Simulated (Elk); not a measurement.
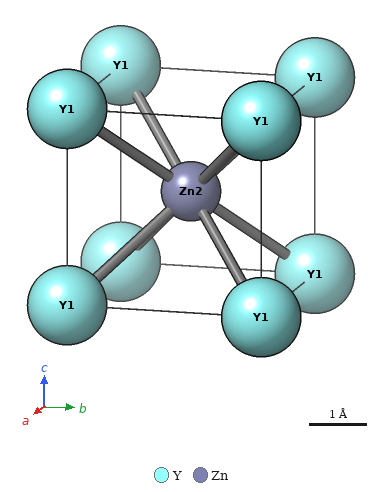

**Figure 1.** The structure (ball-and-stick view of the cell of the calculation, seen slightly off an axis; atoms are numbered from 1 in the order of the input). Near neighbours in the crystal (not all of them lie inside the picture): Y has 8 Zn at 3.08 Å; Zn has 8 Y at 3.08 Å.

Run report: YZn, single-point calculation

- system: YZn (2 atoms in the cell)
- method: DFT, PBEsol, all-electron APW+lo, Dirac cores, scalar-relativistic bands; ground state, no spin polarisation (Elk 11.2.3 (patched build))

The structure derives from an entry of the Crystallography Open Database.

The input (elk.in)
```
tasks
  0

xctype
  22

rgkmax
  7.5

gmaxvr
  14.0

lmaxapw
  9

lmaxo
  7

lmaxi
  2

nrmtscf
  1.5

lradstp
  4

nempty
  5

epspot
  1e-06

epsengy
  0.0001

maxscl
  150

swidth
  0.001

sppath
  './'

avec
  6.72742500367 0.00000000000 0.00000000000
  0.00000000000 6.72742500367 0.00000000000
  0.00000000000 0.00000000000 6.72742500367

atoms
  2
  'Y.in'
  1
  0.000000000000 0.000000000000 0.000000000000   0.000 0.000 0.000
  'Zn.in'
  1
  0.500000000000 0.500000000000 0.500000000000   0.000 0.000 0.000

ngridk
  8 8 8
```

Hardware: 1 thread of Arm Neoverse V2, 24 GiB of memory available, shared host.

Launched with:
```bash
OMP_NUM_THREADS=1 elk
```

Standard output
```
┌─────────────────────────────────┐
│ Elk code version 11.2.3 started │
└─────────────────────────────────┘

Info(readinput): the functional depends on the density's gradient
 twice the muffin-tin radial points are taken where nrmtscf is not given

┌──────────────────┐
│ Current task : 0 │
└──────────────────┘

┌──────────────────┐
│ Elk code stopped │
└──────────────────┘
```

INFO.OUT (set-up, first and last loops)
```
┌─────────────────────────┐
│ Elk code version 11.2.3 │
└─────────────────────────┘

All units are atomic (Hartree, Bohr, etc.)

┌─────────────────────────────────────────────────┐
│ Ground-state run starting from atomic densities │
└─────────────────────────────────────────────────┘

Lattice vectors :
   6.727425004       0.000000000       0.000000000
   0.000000000       6.727425004       0.000000000
   0.000000000       0.000000000       6.727425004

Reciprocal lattice vectors :
  0.9339658642       0.000000000       0.000000000
   0.000000000      0.9339658642       0.000000000
   0.000000000       0.000000000      0.9339658642

Unit cell volume      :    304.4714637
Brillouin zone volume :   0.8146911715

Muffin-tin inner radius fraction :   0.1000000000E-01

Nuclei treated as point charges

Species : 1 (Y)
 parameters loaded from : Y.in
 name : yttrium
 nuclear charge    :   -39.00000000
 electronic charge :    39.00000000
 atomic mass :    162065.4503
 muffin-tin radius :    2.600000000
 number of radial points in muffin-tin :    897
 inner part over the whole radius :   0.9452619814E-02
 number on inner part of muffin-tin    :    641
 approximate nuclear radius :   0.8135895711E-04
 number of mesh points to nuclear radius :    327
 atomic positions (lattice), magnetic fields (Cartesian) :
  1 :   0.00000000  0.00000000  0.00000000    0.00000000  0.00000000  0.00000000

Species : 2 (Zn)
 parameters loaded from : Zn.in
 name : zinc
 nuclear charge    :   -30.00000000
 electronic charge :    30.00000000
 atomic mass :    119233.3130
 muffin-tin radius :    2.400000000
 number of radial points in muffin-tin :    749
 inner part over the whole radius :   0.9558512329E-02
 number on inner part of muffin-tin    :    533
 approximate nuclear radius :   0.7484757725E-04
 number of mesh points to nuclear radius :    267
 atomic positions (lattice), magnetic fields (Cartesian) :
  1 :   0.50000000  0.50000000  0.50000000    0.00000000  0.00000000  0.00000000

Total number of atoms per unit cell :    2
Total muffin-tin volume :    131.5280124
 ratio of muffin-tin to unit cell volume :   0.4319879795

Spin treatment :
 spin-unpolarised

Number of Bravais lattice symmetries :   48
Number of crystal symmetries         :   48
Crystal has inversion symmetry
Real symmetric eigensolver will be used

k-point grid :      8     8     8
k-point offset :    0.000000000       0.000000000       0.000000000
k-point set is reduced with full crystal symmetry group
Total number of k-points :       35

Muffin-tin radius times maximum |G+k| :    7.500000000
 using average radius
Maximum |G+k| for APW functions       :    3.000000000
Maximum (1/2)|G+k|²                   :    4.500000000
Maximum |G| for potential and density :    14.00000000
Constant for pseudocharge density :    9
 order of it for each species :   16  16
 order of it for pair densities of each species (exact exchange by exxq0 0: 17) :   12  10
Radial integration step length :    4

G-vector grid sizes :     30    30    30
Number of G-vectors :    13997

Maximum angular momentum used for
 APW functions            :    9
 outer part of muffin-tin :    7
 inner part of muffin-tin :    2

Total nuclear charge    :   -69.00000000
Total core charge       :    40.00000000
Total valence charge    :    29.00000000
Total excess charge     :    0.000000000
Total electronic charge :    69.00000000

Effective Wigner radius, rₛ :    1.017504406

Number of empty states         :     10
Total number of valence states :     25
Total number of core states    :     40

Third-order local-orbitals added for an l without core states : T
Total number of local-orbitals :     35

Exchange-correlation functional :     22     0     0
 PBEsol, Phys. Rev. Lett. 100, 136406 (2008)
 gradient requirement :    1
 generalised gradient approximation (GGA)

Smearing type :    3
 Fermi-Dirac
Smearing width :   0.1000000000E-02
Effective electronic temperature (K) :    315.7750248

Mixing type :    3
 Broyden mixing, J. Phys. A: Math. Gen. 17, L317 (1984)

Kohn-Sham potential initialised from atomic data

┌──────────────────────────────┐
│ Self-consistent loop started │
└──────────────────────────────┘

┌─────────────────┐
│ Loop number : 1 │
└─────────────────┘

Energies :
 Fermi                       :     0.15420399504984
 sum of occupied eigenvalues :     -3031.0538997552
 electron kinetic            :      5313.4245414344
 core electron kinetic       :      5047.0476721667
 Coulomb                     :     -10314.584410605
 Coulomb potential           :     -8114.2564204077
 nuclear-nuclear             :     -649.99813172806
 electron-nuclear            :     -11229.630581143
 Hartree                     :      1565.0443022661
 Madelung                    :     -6257.4562004008
 xc potential                :     -230.22202078191
 exchange                    :     -173.71174960130
 correlation                 :     -3.8878126306540
 electron entropic           :    -0.28336325960075E-03
 total energy                :     -5178.7597147655

Charges :
 core                        :    40.00000000
 valence                     :    29.00000000
 interstitial                :    3.408262896
 muffin-tins (core leakage)
  species : 1 (Y)
   atom 1                    :    36.77745923     (  0.8177817772E-05)
  species : 2 (Zn)
   atom 1                    :    28.81427787     (  0.8702381376E-04)
 total in muffin-tins        :    65.59173710
 total calculated charge     :    68.99986510
 total charge                :    69.00000000
 error                       :   0.1348977225E-03

[... loops left out ...]

┌──────────────────┐
│ Loop number : 15 │
└──────────────────┘

Energies :
 Fermi                       :     0.24195420659362
 sum of occupied eigenvalues :     -3027.3991204394
 electron kinetic            :      5317.7846690405
 core electron kinetic       :      5047.0507459538
 Coulomb                     :     -10318.322596923
 Coulomb potential           :     -8111.6565117093
 nuclear-nuclear             :     -649.99813172806
 electron-nuclear            :     -11239.715484417
 Hartree                     :      1571.3910192226
 Madelung                    :     -6262.4943410682
 xc potential                :     -233.52727777059
 exchange                    :     -174.05171050600
 correlation                 :     -3.8919210346687
 electron entropic           :    -0.27032869592686E-03
 total energy                :     -5178.4818297517

Charges :
 core                        :    40.00000000
 valence                     :    29.00000000
 interstitial                :    3.277457506
 muffin-tins (core leakage)
  species : 1 (Y)
   atom 1                    :    36.78542366     (  0.7882482745E-05)
  species : 2 (Zn)
   atom 1                    :    28.93711883     (  0.8102613285E-04)
 total in muffin-tins        :    65.72254249
 total calculated charge     :    68.99984469
 total charge                :    69.00000000
 error                       :   0.1553117545E-03

┌──────────────────────────────┐
│ Self-consistent loop stopped │
└──────────────────────────────┘

Wrote STATE.OUT
```

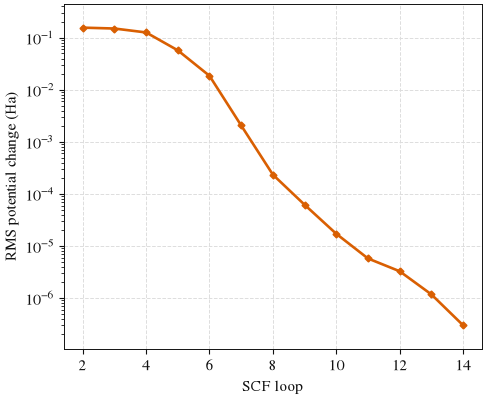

**Figure 2.** Convergence of the self-consistent field: RMS potential change against the SCF loop. The residual falls at every step.

Key numbers

| quantity | value |
| --- | --- |
| outcome | converged |
| space group (tolerance 0.01 Å) | Pm-3m (221) |
| total energy | −5178.481830 hartree |
| Fermi energy | 0.241954 hartree |
| wall time | 11 s |
| peak memory | 0.06 GiB |
